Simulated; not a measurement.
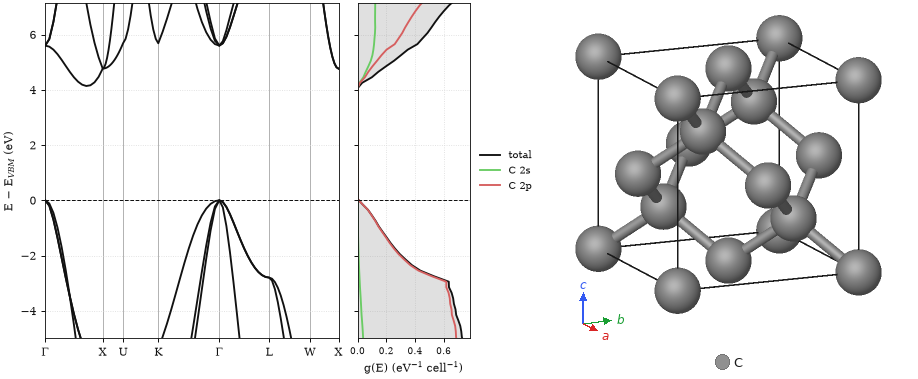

Band structure and density of states, beside the structure. Energies are counted from the top of the valence band. The path runs straight from each named point to the next. The partial curves are projected on atomic shells.

Calculation on C, space group Fd-3m, 2 atoms in the cell; a = 2.52 Å, b = 2.52 Å, c = 2.52 Å, α = 60.00°, β = 60.00°, γ = 60.00°.

Computed with an electronic-structure code: DFT, PBE, all-electron LAPW, scalar-relativistic, no spin polarisation, 20×20×20 k mesh, Fermi-Dirac smearing of 0.08 eV.

Q: What does the band structure say about the gap?

A: The bands leave a gap. The gap along this path is 4.14 eV and indirect, from the valence-band top at Γ to the conduction-band bottom between Γ and X; the smallest direct gap is 5.60 eV, at Γ.

Q: Which states form the band edges?

A: By projected weight, the top eV of the valence band is C 2p almost alone; the bottom eV of the conduction band is C 2p (60 %) and C 2s (40 %).

Q: How many bands meet at the valence-band top?

A: Three bands meet at the valence-band top at Γ: it is triply degenerate (spin aside).

Timing: the run behind this (2 atoms in its input) needed 17 s (wall time) on one thread of Arm Neoverse V1. Launch command: `dft run input.yaml --threads 1 --pin off --max-ram 2048MiB --backend cpu --events-out ev --progress --plain --runs-dir out`. The host was shared, so the time is rough. The program was a development build.
